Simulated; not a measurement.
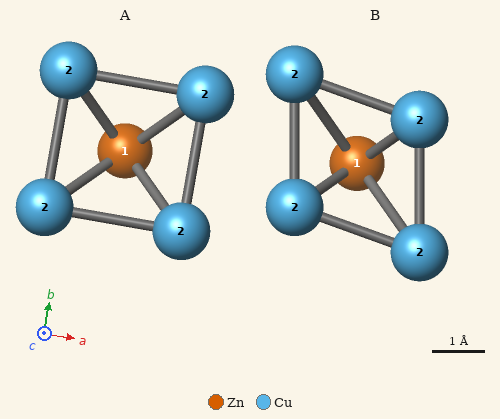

Two geometries of solid ZnCu (built on the database_65 type), drawn at one scale. One is the start of a relaxation, the other its converged end. The picture is a ball-and-stick view of the cell of the calculation, seen along the c axis.

The calculation used an electronic-structure code, DFT PBE, scalar-relativistic, plane waves, PAW. Set-up: plane-wave cutoff 420 eV; k-point mesh 22 × 22 × 14; occupations gaussian; smearing width 0.1 eV; no spin polarisation; cell and atoms relaxed; force threshold 0.01 eV/Å; at most 80 steps.

**Which one is relaxed?**

Structure A is the relaxed one. Case: structure listed in a database for this formula (Cmmm, No. 65). After 15 accepted moves (19 points after the start) the energy has fallen by 41.4 meV per atom. All forces vanish by symmetry, so only the cell relaxes. Pressure: 0.20 GPa at the start and 0.00 GPa at the end. The line search rejected the trial step at point 5 of the run, counted from 0. The SCF was repeated 3 times at an unchanged geometry on a basis and grid sized afresh for the cell, which shifted the energy by 6.7 meV per atom at most. The atoms keep their places relative to the cell (all moves are under 0.005 Å). Cell: a = b 2.591 → 2.709 Å (+4.5 %), c 4.141 → 3.549 Å (−14.3 %), γ 109.9° → 90.0°. Volume −0.4 %. Some distances before and after: Zn1–Cu2 2.964 → 2.611 Å, Cu2–Cu2 2.591 → 2.709 Å, Zn1–Zn1 2.591 → 2.709 Å, Zn1–Cu2 (another image) 2.550 → 2.611 Å. The space group (tolerance 0.01 Å) goes from Cmmm (No. 65) to P4/mmm (No. 123). The run took about 25 core-minutes on a shared host.
